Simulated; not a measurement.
H₂Ru₂₂N (slab)

```
Ru N H
1.0
     9.34474    0.00000    0.00000
    -2.33619    4.47398    0.00000
     0.00000    0.00000   26.04407
Ru N H
22 1 2
Direct
  0.61743 0.13639 0.32637
  0.11743 0.13639 0.32637
  0.56440 0.59095 0.35106
  0.06440 0.59095 0.35106
  0.84471 0.04550 0.37575
  0.34471 0.04550 0.37575
  0.79168 0.50006 0.40044
  0.29168 0.50006 0.40044
  0.07199 0.95461 0.42513
  0.57199 0.95461 0.42513
  0.01895 0.40771 0.44937
  0.51885 0.40842 0.44947
  0.29553 0.86240 0.47349
  0.79818 0.86318 0.47448
  0.24837 0.32059 0.49928
  0.74849 0.32026 0.49932
  0.52828 0.77369 0.52439
  0.02806 0.77651 0.52371
  0.47130 0.21995 0.54607
  0.96875 0.22606 0.54804
  0.75210 0.67051 0.56767
  0.26171 0.68255 0.56926
  0.09048 0.37884 0.61851
  0.12541 0.23669 0.63597
  0.03350 0.45002 0.64430
```

Relaxed with some atoms or directions held in place (force components of up to 1.6 eV/Å remain); computed without spin polarisation.

The calculation used an electronic-structure code, DFT PBE+D3(BJ), scalar-relativistic, plane waves, PAW.

What will maps of the valence pseudo-density and electron localisation function show?

Answer. N–H (1.02 Å): ρ at the midpoint is about 2.9 e/Å³; the ELF climbs to about 1 towards the hydrogen, as it does in any bond to H; a covalent bond by its length.

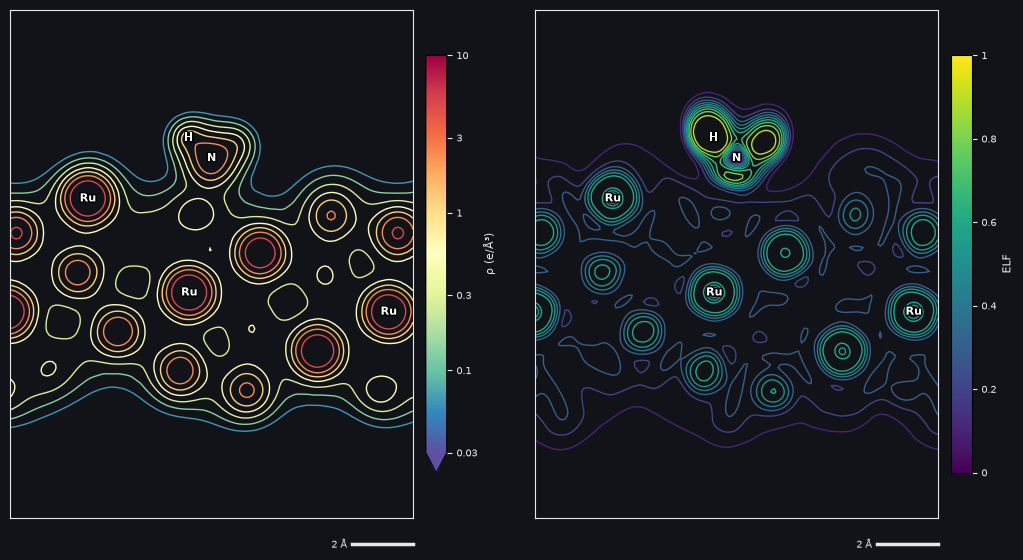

Computed valence pseudo-density and electron localisation function on the (110) plane of the calculation cell, a cut from vacuum to vacuum, in this order. Atoms just off the plane (Ru, 0.3 Å away and H, 0.4 Å away) can leave unmarked features too.

The density is the valence pseudo-density of a PAW calculation; it isn't the true density close to the nuclei.

Run time: a run of the PBE+D3(BJ) relaxation behind this (25 atoms in its input) needed 69 min (wall time) on 8 threads of Arm Neoverse V1, with a peak memory of 8.6 GiB. The command was `dft run input.yaml --threads 8 --pin off --max-ram 22528MiB --backend cpu --events-out ev --progress --plain --runs-dir out`. The host was shared with other jobs. The program was a development build.
